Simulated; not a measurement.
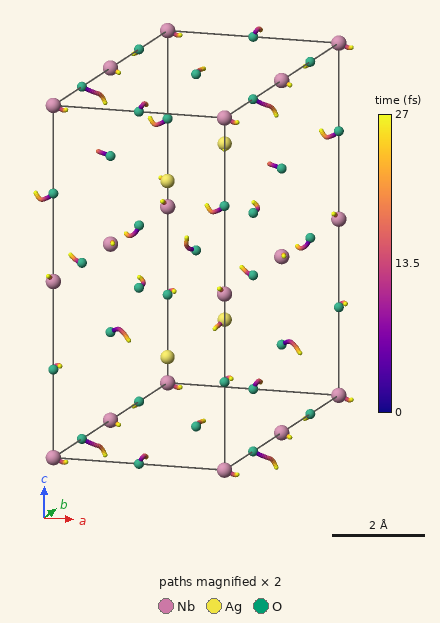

A Born-Oppenheimer molecular dynamics run of a 20-atom cell of NbAgO$_{3}$ (built on the database structure type), of which 27 fs are on record. Dots mark each atom's position at evenly spaced times, coloured by time; spheres stand at the starting positions. The excursions are magnified 2 times. Seen slightly off an axis in the simulation cell.

All numbers below come from DFT, r2SCAN, plane waves, PAW. Run with plane-wave cutoff 500 eV; k-point mesh 4 × 2 × 2; Fermi-Dirac smearing 0.069 eV; Langevin thermostat (NVT); set temperature 800 K; time step 1.5 fs.

**Describe the motion.**

Root-mean-square distances from the starting positions over the second half, with the common drift of all atoms taken out: O 0.16 Å, Nb 0.11 Å, Ag 0.08 Å. The run lasts only 27 fs, too short to tell vibration from diffusion. The run was cut off by its time limit after 18 steps.

Time and hardware: the r2SCAN dynamics run behind this (20 atoms in its input) was stopped at its time limit after 7.6 min of wall time on 4 threads of Arm Neoverse N1, with a peak memory of 1.7 GiB. The host was shared, so the time is rough. The program was a development build.
